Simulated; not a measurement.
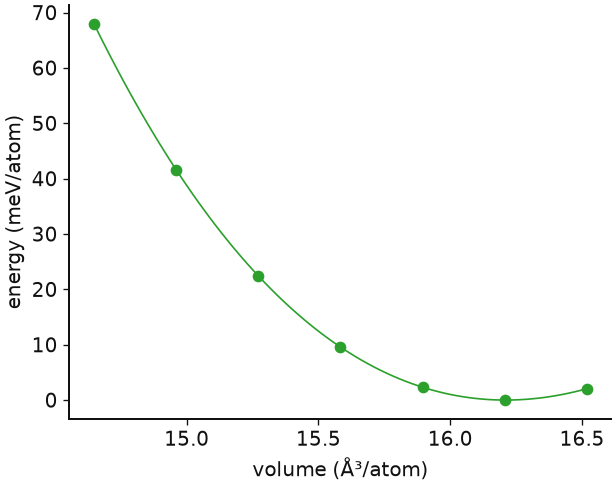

Plotted: energy against volume for ZnAu, space group Pm-3m (No. 221).

The given structure:
```yaml
crystal:
  lattice:
    - [3.14700, 0.00000, 0.00000]
    - [0.00000, 3.14700, 0.00000]
    - [0.00000, 0.00000, 3.14700]
  atoms:
    - { symbol: Au, position: [0.00000, 0.00000, 0.00000] }
    - { symbol: Zn, position: [0.50000, 0.50000, 0.50000] }
```

Computed with an electronic-structure code: all-electron LAPW DFT, no spin polarisation; energies at scaled volumes of the given cell, shape and fractions fixed, counted from the fit's minimum, third-order Birch-Murnaghan fit. Level: PBE.

| setting | value |
| --- | --- |
| k mesh | 8×8×8 |
| occupations | Fermi–Dirac |
| smearing width | 0.05 eV |
| potentials | all electron LAPW, scalar relativistic |
| program settings | basis error eV/atom 0.0005 |

From this curve and the settings, what does the calculation give for the pressure at the same points?

The pressure falls from 15.54 GPa at volume 14.65 Å³/atom to −2.08 GPa at 16.52 Å³/atom, and changes sign near 16.21 Å³/atom.

| volume (Å³/atom) | pressure (GPa) |
| --- | --- |
| 14.65 | 15.54 |
| 14.96 | 11.63 |
| 15.27 | 8.17 |
| 15.58 | 5.11 |
| 15.89 | 2.41 |
| 16.21 | 0.02 |
| 16.52 | −2.08 |

Note: spin-orbit coupling left out, heavy elements.

Time and hardware: the PBE equation of state behind this (2 atoms in its input) took 53 s of wall time on one thread of Intel Xeon 6975P-C (Granite Rapids). The host was shared with other jobs. The program was a development build.
